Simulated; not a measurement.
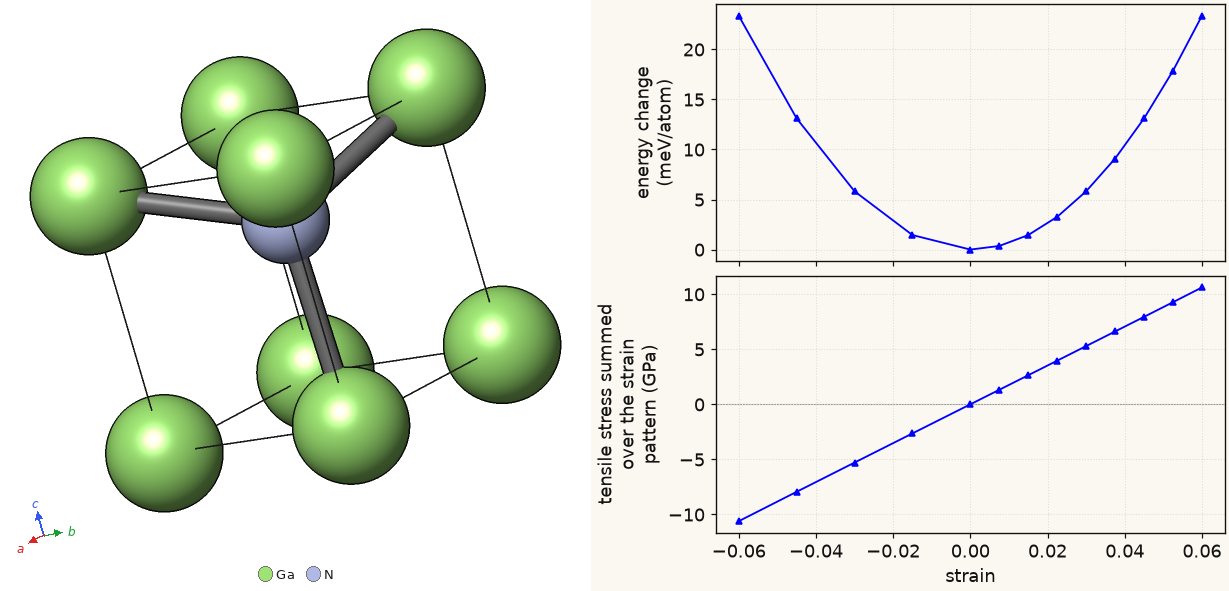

The picture above shows the energy change and tensile stress summed over the strain pattern against strain for GaN, space group F-43m (No. 216). The cell is drawn beside the plot.

Cell as given: a = 3.216 Å, b = 3.216 Å, c = 3.216 Å, α = 60.00°, β = 60.00°, γ = 60.00°; 2 atoms.

Computed with an electronic-structure code: homogeneous strain of a crystal along one Voigt pattern with engineering shear, fractional coordinates fixed, by plane-wave density functional theory with PAW datasets, free energies less that of the undisturbed cell; scalar-relativistic. Level: PBE, no spin polarisation.

- wave cutoff: 420 eV
- k mesh: 10×10×10
- occupations: Gaussian
- smearing width: 0.05 eV
- k shift: (0, 0, 0) (mesh steps)
- start: relaxed
- strain pattern: (0, 0, 0, 1, 0, 0) (xx yy zz yz xz xy with engineering shear)

The points at strain −0.045, −0.015, 0.03 and 0.06 follow from computed ones by symmetry.

Tabulate the plotted points.

```
 strain  energy change (meV/atom)  tensile stress summed over the strain pattern (GPa)
-0.0600                     23.35                                                -10.6
-0.0450                     13.10                                                 -7.9
-0.0300                      5.82                                                 -5.3
-0.0150                      1.45                                                 -2.6
 0.0000                      0.00                                                  0.0
 0.0075                      0.36                                                  1.3
 0.0150                      1.45                                                  2.6
 0.0225                      3.27                                                  4.0
 0.0300                      5.82                                                  5.3
 0.0375                      9.09                                                  6.6
 0.0450                     13.10                                                  7.9
 0.0525                     17.86                                                  9.3
 0.0600                     23.35                                                 10.6
```

Time and hardware: 9 of the runs behind this (PBE single point; inputs of 2 atoms) took 0.84 to 3.6 s of wall time each (median 2.8 s), on one thread of Intel Xeon 6975P-C (Granite Rapids). Launch command: `dft run input.yaml --threads 1 --pin off --max-ram 2560MiB --backend cpu --events-out ev --progress --plain --runs-dir out`. The hosts were shared, and the program was a development build.
